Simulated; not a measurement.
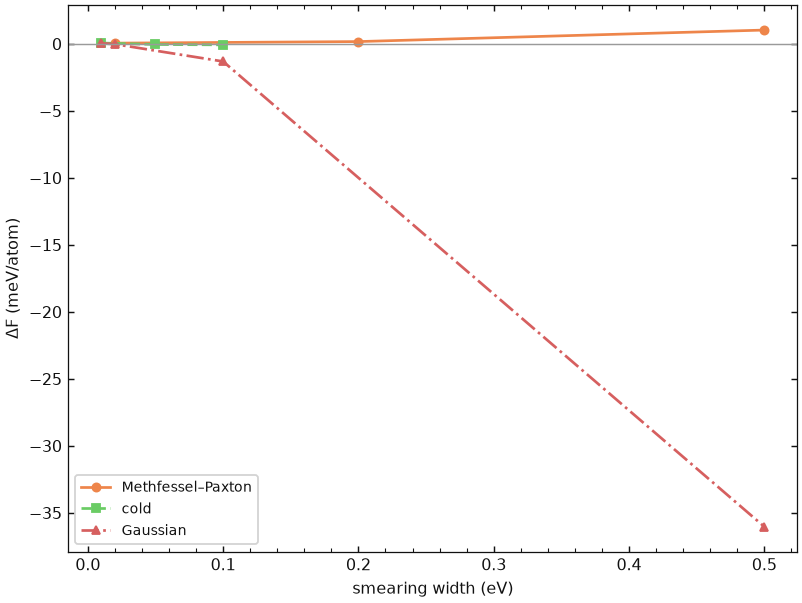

Free energy against smearing width for several smearing schemes.
Ta₂Si (I4/mcm, 6 atoms in the cell); DFT PBEsol, scalar-relativistic, plane waves, PAW; cutoff 420 eV, 10×10×10 k-mesh.
ΔF is counted from the tetrahedron result.

How far does each scheme shift the free energy at its largest width?

Methfessel–Paxton smearing: 1 meV/atom at 0.5 eV. Cold smearing: within 1 meV/atom of zero at 0.1 eV. Gaussian smearing: −36 meV/atom at 0.5 eV. Plain smearing lowers the free energy by a term of second order in the width; Methfessel–Paxton and cold smearing are built to cancel that term.

Cost: 11 timed runs behind this (PBEsol single point; inputs of 6 atoms) took 11 to 15 s of wall time each (median 12 s), on one thread of AMD EPYC 7R43 (Zen 3). The hosts were shared, so the times are rough. The program was a development build.
